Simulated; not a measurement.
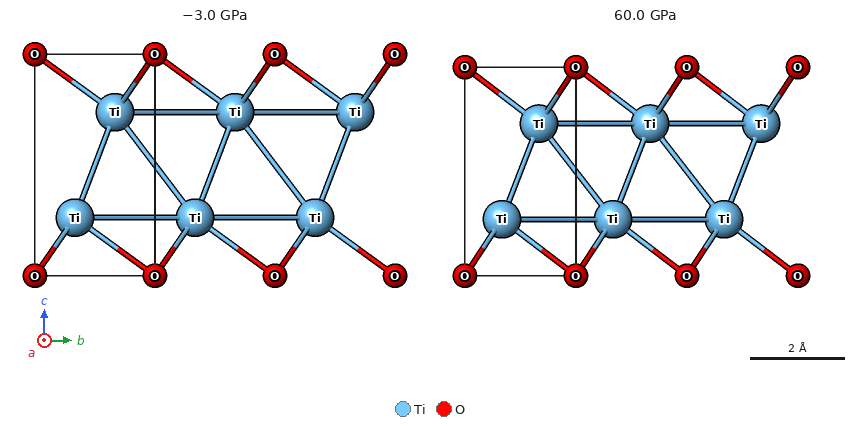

Solid Ti2O (set up in P-3m1), relaxed (cell and atoms) at several target pressures. The picture shows the first and the last member. The picture is a ball-and-stick view of the cell of the calculation, repeated 1 × 3 × 1 with one cell outlined, seen along the a axis.

Computed with an electronic-structure code: DFT PBEsol, scalar-relativistic, plane waves, PAW. (plane-wave cutoff 420 eV; k-point mesh 18 × 18 × 10; occupations gaussian; smearing width 0.1 eV; no spin polarisation; cell and atoms relaxed; force threshold 0.008 eV/Å)

```csv
pressure (GPa),volume (Å³/atom),a (Å),c (Å)
−3.0,12.083,2.970,4.745
0.0,11.892,2.953,4.724
3.0,11.716,2.937,4.704
8.0,11.455,2.914,4.673
15.0,?,?,?
30.0,10.559,2.830,4.568
60.0,9.732,2.747,4.467
```

Q: Estimate the missing row from the others, and compare with the calculation.

A: Murnaghan's form V = V₀(1 + B′P/B₀)^(−1/B′), with V₀ = 11.892 Å³ from the row at zero pressure, fits the other rows with B₀ = 198 GPa and B′ = 3.87 (largest miss 0.004 Å³). At 15.0 GPa it gives 11.892 × (1 + 3.87 × 15.0/198)^(−1/3.87) = 11.128 Å³ per atom. The calculation gives 11.128 Å³/atom (a = 2.884 Å, c = 4.636 Å). The estimate is right to the digits shown. From the first member to the last: Ti–Ti 2.836 → 2.592 Å, Ti–Ti 2.970 → 2.747 Å, Ti–Ti 3.020 → 2.890 Å.

The whole series:

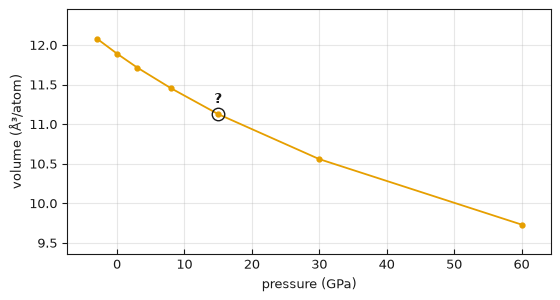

Timing: 7 of the runs behind this (inputs of 3 atoms) needed 59 s to 1.9 min of wall time each (median 73 s), on one thread of Arm Neoverse V2 (where recorded). For example: PBEsol cell relaxation, 80 s. Launch command of the longest: `dft run input.yaml --threads 1 --pin off --max-ram 1331MiB --backend cpu --events-out ev --progress --plain --runs-dir out`. Some hosts were shared, so the times are rough. The program was a development build.
